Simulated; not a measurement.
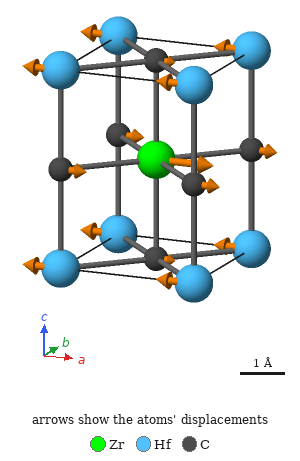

The lowest optical mode of solid HfZrC₂, space group P4/mmm (No. 123), at the zone centre. The orange arrows are the displacements of the atoms (eigenvector over the root of the mass), of arbitrary overall length and sign. A ball-and-stick model of the cell of the calculation, seen slightly off an axis.

All numbers below come from DFT PBE, scalar-relativistic, plane waves, PAW.

Input file:
```yaml
crystal:
  lattice:
    - [3.3093944228, 0.0, 0.0]
    - [0.0, 3.3093944228, 0.0]
    - [0.0, 0.0, 4.68007641]
  atoms:
    - { symbol: Zr, position: [0.5, 0.5, 0.5] }
    - { symbol: Hf, position: [0.0, 0.0, 0.0] }
    - { symbol: C, position: [0.0, 0.0, 0.5] }
    - { symbol: C, position: [0.5, 0.5, 0.0] }
basis:
  ecutwfc: 420
kpoints:
  mp_grid: { grid: [14, 14, 10] }
hamiltonian:
  xc: pbe
scf:
  occupations: { method: fermi_dirac, width: 0.15 }
output:
  eigenvalues: true
phonons:
  method: dfpt
  eigenvectors: true
```

Command:
```bash
dft run input.yaml --threads 1 --pin off --max-ram 2560MiB --backend cpu --events-out ev --progress --plain --runs-dir out
```

The frequencies depend somewhat on the k-mesh and the smearing.

Q: Is this crystal at a minimum with respect to the drawn distortion?

A: Yes: this softest mode has a real frequency, and so have all others here. That speaks for this wave vector alone: the rest of the zone wasn't checked in this run. This is the E_u mode (doubly degenerate; one member of the set is drawn) at 179 cm⁻¹, the lowest optical level, infrared-active by symmetry. The Zr and C (1b) and C (1c) sublattices move against the Hf sublattice, along a; the kinetic energy is shared as Zr 61 %, Hf 37 %, C 2 %. The crystal is a metal, so free carriers screen the infrared response.

The PBE phonon run behind this took 13 min on one thread of Arm Neoverse V1, with a peak memory of 1.8 GiB. The host was shared, and the program was a development build.
